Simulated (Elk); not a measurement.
**AgRh: 7 runs along one coordinate**

System: AgRh (2 atoms in the cell).
Method: Kohn-Sham DFT of a periodic cell, LDA, APW+lo converged, no spin polarisation (Elk 11.2.3 (patched build)).

The 7 runs differ only in the geometry, by an even scaling of the cell at fixed fractional positions. The structure derives from a Materials Project entry.

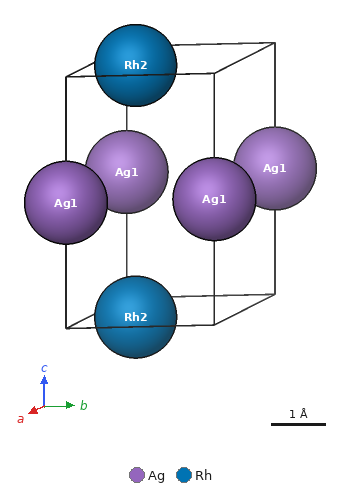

Figure 1. The structure of run 4 (spheres-only view of the cell of the calculation, seen slightly off an axis; atoms are numbered from 1 in the order of the input). An atom can appear more than once, as a periodic image.

### The input (elk.in) of run 4
```
tasks
  0

xctype
  3

rgkmax
  10.0

gmaxvr
  20.0

lmaxapw
  10

lmaxo
  10

nrmtscf
  1.5

nxlo
  2

lorbcnd
  .true.

nempty
  8

epspot
  1e-06

epsengy
  1e-05

maxscl
  120

stype
  3

swidth
  0.001837466

tforce
  .true.

sppath
  './'

avec
  5.24888098461 0.00000000000 0.00000000000
  -2.62444049231 4.54566427416 0.00000000000
  0.00000000000 0.00000000000 9.08694082233

atoms
  2
  'Ag.in'
  1
  0.0000000000 0.0000000000 0.5000000000   0.000 0.000 0.000
  'Rh.in'
  1
  0.6666666667 0.3333333333 0.0000000000   0.000 0.000 0.000

ngridk
  11 11 6
```

### Species file Ag.in of run 4
```
 'Ag'                                       : spsymb
 'silver'                                   : spname
  -47.0000                                  : spzn
   196631.6998                              : spmass
  0.291730E-06    2.4600    45.2731    600    : rminsp, rmt, rmaxsp, nrmt
  15                                        : nstsp
   1   0   1   2.00000  T                   : nsp, lsp, ksp, occsp, spcore
   2   0   1   2.00000  T
   2   1   1   2.00000  T
   2   1   2   4.00000  T
   3   0   1   2.00000  T
   3   1   1   2.00000  T
   3   1   2   4.00000  T
   3   2   2   4.00000  T
   3   2   3   6.00000  T
   4   0   1   2.00000  F
   4   1   1   2.00000  F
   4   1   2   4.00000  F
   4   2   2   4.00000  F
   4   2   3   6.00000  F
   5   0   1   1.00000  F
   1                                        : apword
    0.1500   0  F                           : apwe0, apwdm, apwve
   0                                        : nlx
   6                                        : nlorb
   0   2                                    : lorbl, lorbord
    0.1500   0  F                           : lorbe0, lorbdm, lorbve
    0.1500   1  F
   1   2                                    : lorbl, lorbord
    0.1500   0  F                           : lorbe0, lorbdm, lorbve
    0.1500   1  F
   2   2                                    : lorbl, lorbord
    0.1500   0  F                           : lorbe0, lorbdm, lorbve
    0.1500   1  F
   0   2                                    : lorbl, lorbord
    0.1500   0  F                           : lorbe0, lorbdm, lorbve
   -3.4920   0  T
   1   2                                    : lorbl, lorbord
    0.1500   0  F                           : lorbe0, lorbdm, lorbve
   -2.0961   0  T
   2   2                                    : lorbl, lorbord
    0.1500   0  F                           : lorbe0, lorbdm, lorbve
   -0.2735   0  T
```

### Species file Rh.in of run 4
```
 'Rh'                                       : spsymb
 'rhodium'                                  : spname
  -45.0000                                  : spzn
   187585.2511                              : spmass
  0.298142E-06    2.4600    45.1320    600    : rminsp, rmt, rmaxsp, nrmt
  15                                        : nstsp
   1   0   1   2.00000  T                   : nsp, lsp, ksp, occsp, spcore
   2   0   1   2.00000  T
   2   1   1   2.00000  T
   2   1   2   4.00000  T
   3   0   1   2.00000  T
   3   1   1   2.00000  T
   3   1   2   4.00000  T
   3   2   2   4.00000  T
   3   2   3   6.00000  T
   4   0   1   2.00000  F
   4   1   1   2.00000  F
   4   1   2   4.00000  F
   4   2   2   4.00000  F
   4   2   3   4.00000  F
   5   0   1   1.00000  F
   1                                        : apword
    0.1500   0  F                           : apwe0, apwdm, apwve
   0                                        : nlx
   6                                        : nlorb
   0   2                                    : lorbl, lorbord
    0.1500   0  F                           : lorbe0, lorbdm, lorbve
    0.1500   1  F
   1   2                                    : lorbl, lorbord
    0.1500   0  F                           : lorbe0, lorbdm, lorbve
    0.1500   1  F
   2   2                                    : lorbl, lorbord
    0.1500   0  F                           : lorbe0, lorbdm, lorbve
    0.1500   1  F
   0   2                                    : lorbl, lorbord
    0.1500   0  F                           : lorbe0, lorbdm, lorbve
   -3.0301   0  T
   1   2                                    : lorbl, lorbord
    0.1500   0  F                           : lorbe0, lorbdm, lorbve
   -1.8089   0  T
   2   2                                    : lorbl, lorbord
    0.1500   0  F                           : lorbe0, lorbdm, lorbve
   -0.2190   0  T
```

Command:
```bash
OMP_NUM_THREADS=2 elk
```

Lattice vectors (Å) and fractional positions of run 4:
```
   2.777588    0.000000    0.000000
  -1.388794    2.405462    0.000000
   0.000000    0.000000    4.808602
Ag  0.000000  0.000000  0.500000
Rh  0.666667  0.333333  0.000000
```

Run 6 differs from it as follows:
```diff
-  5.24888098461 0.00000000000 0.00000000000
-  -2.62444049231 4.54566427416 0.00000000000
-  0.00000000000 0.00000000000 9.08694082233
+  5.31795312916 0.00000000000 0.00000000000
+  -2.65897656458 4.60548250602 0.00000000000
+  0.00000000000 0.00000000000 9.20651954604
```

### Results, with one run withheld

```csv
run,volume per atom (Å³),"free energy per atom, from the lowest run given (meV)"
1,15.100,0.00
2,15.421,16.56
3,15.743,39.71
4,16.064,68.46
5,16.385,102.16
6,16.707,?
7,17.028,181.68
```

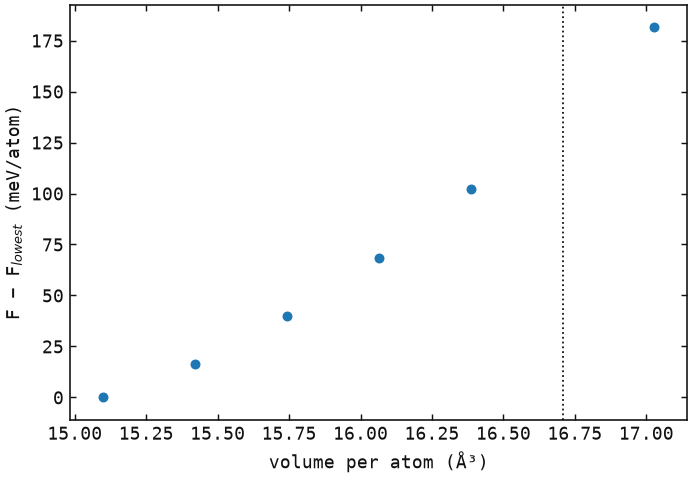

Figure 2. Free energy per atom of the runs given; the dotted line marks run 6.

Fit the runs given and predict run 6.

A cubic polynomial in V^(−2/3) (the Birch–Murnaghan form), fitted to the 6 runs given, misses them by at most 0.02 meV per atom. With x = V^(−2/3) − 0.15791 Å⁻², it reads F = 56.402 − 13832 x + 6.8567e+05 x² + 3.276e+06 x³ (meV per atom). At run 6 it gives 140.15 meV per atom, and the run itself gives 140.12. The fit has no minimum inside this range.

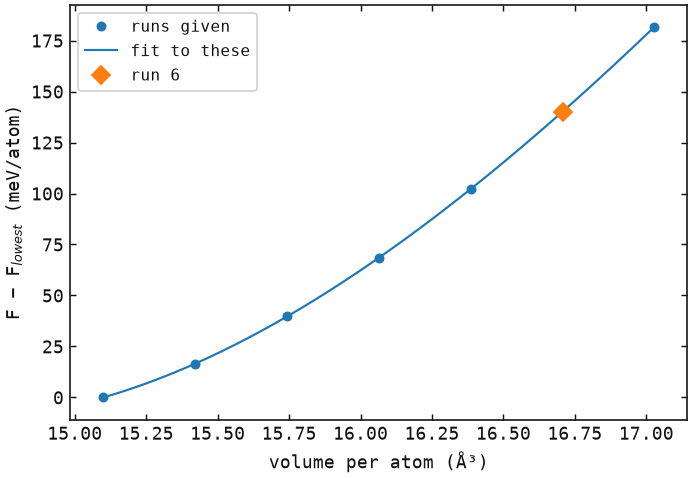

Figure 3. The fit and the withheld run.

### End of the output (run 6)
```
[...]



Charges :
 core                        :    56.00000000
 valence                     :    36.00000000
 interstitial                :    2.845725455
 muffin-tins (core leakage)
  species : 1 (Ag)
   atom 1                    :    45.66537318     ( -0.1133941360E-05)
  species : 2 (Rh)
   atom 1                    :    43.48890137     ( -0.1091690105E-05)
 total in muffin-tins        :    89.15427454
 total calculated charge     :    92.00000348
 total charge                :    92.00000000
 error                       :   0.3479880093E-05

┌──────────────────────────────┐
│ Self-consistent loop stopped │
└──────────────────────────────┘

Wrote STATE.OUT

Forces :
 species :    1 (Ag)
  atom :    1
   Hellmann-Feynman          :    -0.00000000    0.00000000    0.00000000
   IBS                       :     0.00000000   -0.00000000    0.00000000
   total force               :     0.00000000   -0.00000000    0.00000000
   total magnitude           :     0.00000000
 species :    2 (Rh)
  atom :    1
   Hellmann-Feynman          :    -0.00000000    0.00000000    0.00000000
   IBS                       :     0.00000000    0.00000000    0.00000000
   total force               :     0.00000000    0.00000000    0.00000000
   total magnitude           :     0.00000000
```

Timing: 7 timed runs behind this (LDA equation of state; inputs of 2 atoms) needed 3.5 to 4.2 min of wall time each (median 3.8 min), on 2 threads of Arm Neoverse V2. The hosts were shared with other jobs.
